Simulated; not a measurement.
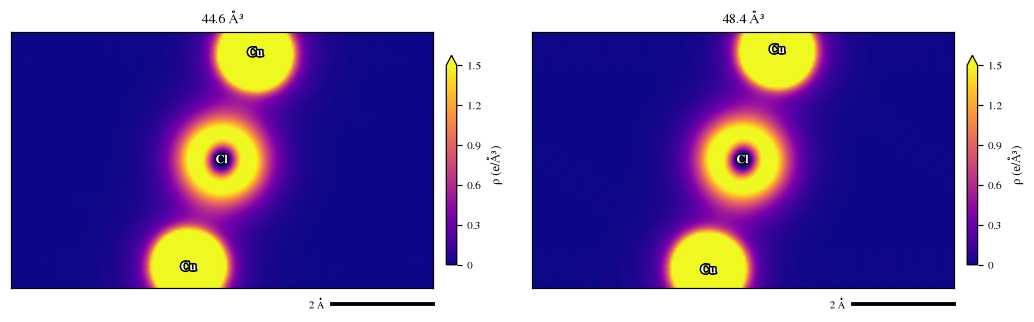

CuCl2. The valence pseudo-density of cells scaled evenly to different volumes (given per atom above each panel), on the (100) plane of each (indices in the axes of the cell below), at one length scale and on one colour scale.

A structure from a database of computed crystals, not necessarily the ambient phase.

All numbers below come from an electronic-structure code, Kohn-Sham DFT of a periodic cell, r2SCAN, built-in PAW.

In a PAW calculation such maps are meaningful between the atoms, not at the nuclei.

The largest cell:

```
Cu Cl
1.0
    -2.28453    2.28453    6.95018
     2.28453   -2.28453    6.95018
     2.28453    2.28453   -6.95018
Cu Cl
1 2
Direct
  0.00000 0.00000 0.00000
  0.00000 0.50000 0.50000
  0.50000 0.00000 0.50000
```

| volume (Å³/atom) | Cu–Cl contact in the plane (Å) | ρ at its midpoint (e/Å³) | pressure (GPa) | 
| --- | --- | --- | --- |
| 44.64 | 2.224 | 0.565 | 0.8 | 
| 47.43 | 2.270 | ? | ? | 
| 48.36 | 2.285 | 0.501 | −1.1 | 

> What values belong in the row with question marks?

Over the known rows ln ρ falls by 1.97 per Å of Cu–Cl distance (the line through the two), which gives 0.516 e/Å³ at 2.270 Å; the calculation gives 0.516 e/Å³. For the pressure, a straight line in volume between the neighbouring rows gives −0.6 GPa; the calculation gives −0.7.

Time and hardware: 3 timed runs behind this (r2SCAN single point; inputs of 3 atoms) took 28 to 30 s of wall time each, on one thread of Intel Xeon at 2.3 GHz. Launch command: `dft run input.yaml --threads 1 --pin off --max-ram 3584MiB --backend cpu --events-out ev --progress --plain --runs-dir out`. The hosts were shared with other jobs. The program was a development build.
